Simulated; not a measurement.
Given this structure:

```cif
data_structure
_symmetry_space_group_name_H-M 'P 1'
_symmetry_Int_Tables_number 1
_cell_length_a 3.1822
_cell_length_b 3.1822
_cell_length_c 19.6646
_cell_angle_alpha 90.000
_cell_angle_beta 90.000
_cell_angle_gamma 120.000
_cell_volume 172.46
loop_
_atom_site_label
_atom_site_type_symbol
_atom_site_fract_x
_atom_site_fract_y
_atom_site_fract_z
_atom_site_occupancy
W1 W 0.66667 0.33333 0.33266 1
S1 S 0.33333 0.66667 0.25337 1
S2 S 0.66667 0.33333 0.07861 1
W2 W 0.33333 0.66667 0.66599 1
S3 S 0.00000 0.00000 0.58670 1
S4 S 0.33333 0.66667 0.41194 1
W3 W 0.00000 0.00000 0.99933 1
S5 S 0.66667 0.33333 0.92003 1
S6 S 0.00000 0.00000 0.74527 1
```

Q: Interpret the file: composition, symmetry and coordination.

A: The formula is WS2. Its lattice is rhombohedral (trigonal R), its space group R3m (No. 160). The cell has 9 atoms, namely 3 W, 6 S. The coordination shell of W holds six S in a trigonal prismatic arrangement at 2.41 Å. S is linked to three W in a trigonal pyramidal arrangement at 2.41 Å. Some metal-metal contacts may not be counted. The contacts within bonding distance build WS2 layers parallel to (001).

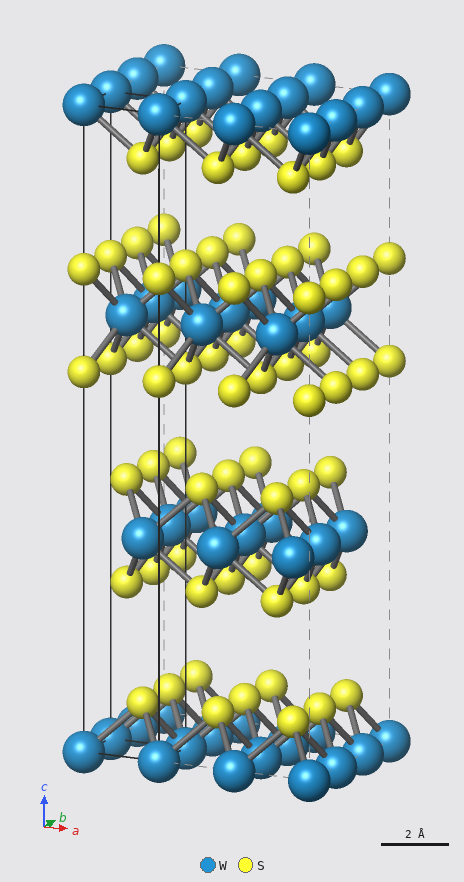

The figure gives a ball-and-stick picture of the atoms, viewed slightly off an axis. One conventional unit cell is drawn solid; the view covers 3×3×1 cells.

The model was built from a structure listed in the Materials Project. Cell shown after relaxation with DFT r2SCAN, scalar-relativistic, plane waves, PAW.

The r2SCAN cell relaxation behind this (3 atoms in its input) took 1.8 min (wall time) on one thread of Intel Xeon 6975P-C (Granite Rapids), with a peak memory of 0.68 GiB. Command: `dft run input.yaml --threads 1 --pin off --max-ram 2560MiB --backend cpu --events-out ev --progress --plain --runs-dir out`. The host was shared, so the time is rough. The program was a development build.
